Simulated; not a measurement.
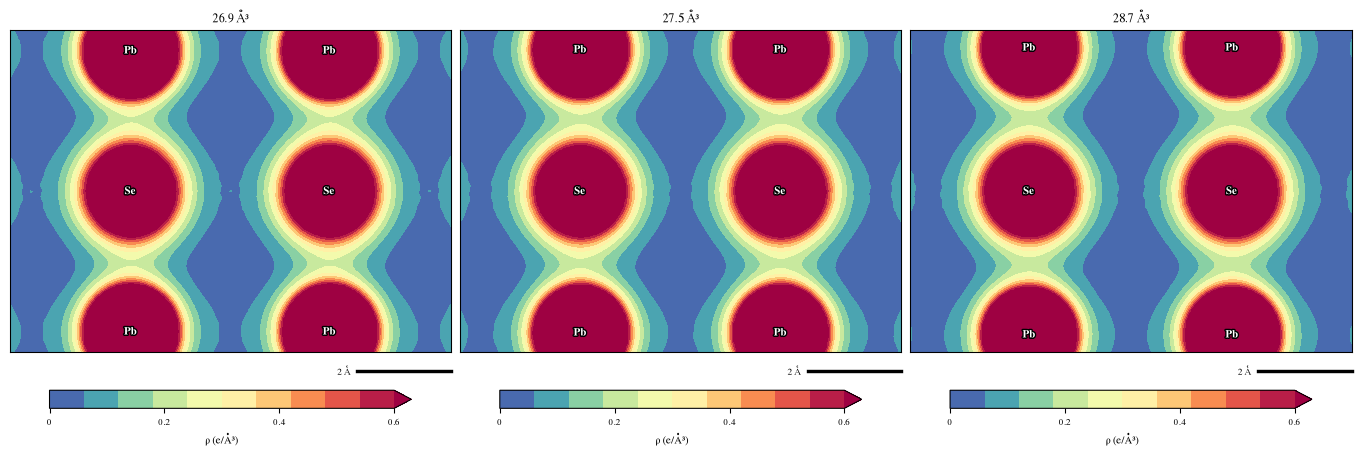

PbSe. The valence charge density (pseudo) of cells scaled evenly to different volumes (given per atom above each panel), on the (011̄) plane of each (indices in the axes of the cell below), at one length scale and on one colour scale.

These are results of Kohn-Sham DFT of a periodic cell, PBEsol0, built-in PAW, not measurements.

In a PAW calculation such maps are meaningful between the atoms, not at the nuclei.

The largest cell:

```xyz
2
Lattice="0.0000 3.0809 3.0809 3.0809 0.0000 3.0809 3.0809 3.0809 0.0000" Properties=species:S:1:pos:R:3 pbc="T T T"
Pb    0.0000    0.0000    0.0000
Se    3.0809    3.0809    3.0809
```

| volume (Å³/atom) | Pb–Se contact in the plane (Å) | ρ at its midpoint (e/Å³) | pressure (GPa) | gap on the mesh (eV) | 
| --- | --- | --- | --- | --- |
| 26.95 | 2.998 | 0.235 | 3.1 | 0.95 | 
| 27.52 | 3.019 | 0.227 | 1.7 | 1.05 | 
| 28.10 | 3.040 | ? | ? | ? | 
| 28.67 | 3.061 | 0.212 | −0.7 | 1.21 | 
| 29.24 | 3.081 | 0.206 | −1.7 | 1.29 | 

Question: What values belong in the row with question marks?

Answer: Over the known rows ln ρ falls by 1.60 per Å of Pb–Se distance (a least-squares line), which gives 0.220 e/Å³ at 3.040 Å; the calculation gives 0.219 e/Å³. For the pressure, a straight line in volume between the neighbouring rows gives 0.5 GPa; the calculation gives 0.5. For the gap on the mesh, a straight line in volume between the neighbouring rows gives 1.13 eV; the calculation gives 1.13.

Wall times with 2 atoms in the input: PBEsol0 single point (4 runs), 8.9 to 10 s each; PBEsol0 band structure, 79 s. They ran on 2 threads of AMD EPYC 9B14 (Zen 4). Launch command: `dft run input.yaml --threads 2 --pin off --max-ram 5632MiB --backend cpu --events-out ev --progress --plain --runs-dir out`. This isn't a like-for-like benchmark. The hosts were shared with other jobs. The program was a development build.
